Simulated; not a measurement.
One cell, run at 4 values of the k-point mesh.
The run: YbS (Fm-3m, 2 atoms in the cell), by the program, DFT, PBE, PAW with the program's default frozen-core files, scalar-relativistic; cutoff 420 eV, Fermi–Dirac smearing of 0.08 eV.
ΔE is the free energy less its value at the densest setting, 14×14×14.
Dashed lines or grey bands mark the tolerance: 1 meV/atom.
On logarithmic panels, open markers lie below the reference value and filled ones above.
Values: 3×3×3, 5×5×5, 8×8×8 and 14×14×14.

> How do the results converge (to 1 meV/atom)?

The free energy is within 1 meV/atom of the densest setting's value from 8×8×8 on. It is off by 45 meV/atom at 3×3×3 and 4.3 meV/atom at 5×5×5.

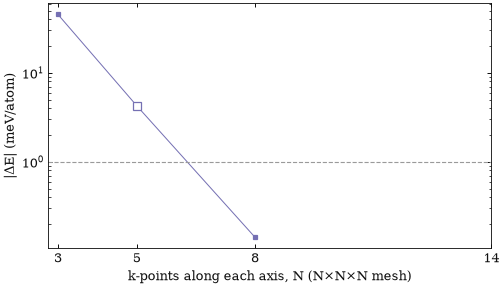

Time and hardware: 4 timed runs behind this (inputs of 2 atoms) took 1.6 to 3.8 s of wall time each, on one thread (processor not recorded). The program was a development build.
